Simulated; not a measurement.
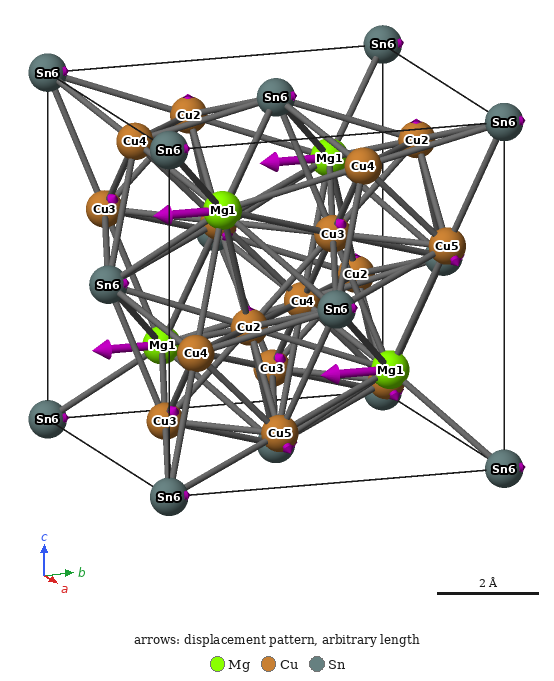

One vibrational mode of solid MgCu₄Sn at the zone centre. The purple arrows are the displacements of the atoms (eigenvector over the root of the mass), of arbitrary overall length and sign. A ball-and-stick model of the conventional cell (4 times the calculation's cell), seen slightly off an axis. Lengths and directions refer to the drawn axes.

These are results of an electronic-structure code, DFT PBE, scalar-relativistic, plane waves, PAW, not measurements.

Input file:
```yaml
crystal:
  lattice:
    - [0.0, 3.5428860311, 3.5428860311]
    - [3.5428860311, 0.0, 3.5428860311]
    - [3.5428860311, 3.5428860311, 0.0]
  atoms:
    - { symbol: Mg, position: [0.75, 0.75, 0.75] }
    - { symbol: Cu, position: [0.3754739343, 0.8735781972, 0.3754739343] }
    - { symbol: Cu, position: [0.3754739343, 0.3754739343, 0.8735781972] }
    - { symbol: Cu, position: [0.3754739343, 0.3754739343, 0.3754739343] }
    - { symbol: Cu, position: [0.8735781972, 0.3754739343, 0.3754739343] }
    - { symbol: Sn, position: [0.0, 0.0, 0.0] }
basis:
  ecutwfc: 420
kpoints:
  mp_grid: { grid: [10, 10, 10] }
hamiltonian:
  xc: pbe
scf:
  occupations: { method: fermi_dirac, width: 0.15 }
output:
  eigenvalues: true
phonons:
  method: dfpt
  eigenvectors: true
```

Launched with:
```bash
dft run input.yaml --threads 2 --pin off --max-ram 6144MiB --backend cpu --events-out ev --progress --plain --runs-dir out
```

The frequencies depend somewhat on the k-mesh and the smearing.

**Give the symmetry, activity and frequency of this mode.**

This is the T₂ mode (triply degenerate; one member of the set is drawn) at 5.96 THz, optical level 4 of 6, counted from below, infrared- and Raman-active by symmetry. The kinetic energy is shared as Mg 72 %, Cu 23 %, Sn 5 %. In this calculation the crystal has no gap, so free carriers would screen its infrared response.

The PBE phonon run behind this took 3.9 min of wall time on 2 threads of Intel Xeon 6975P-C (Granite Rapids), with a peak memory of 3.9 GiB. The host was shared, and the program was a development build.
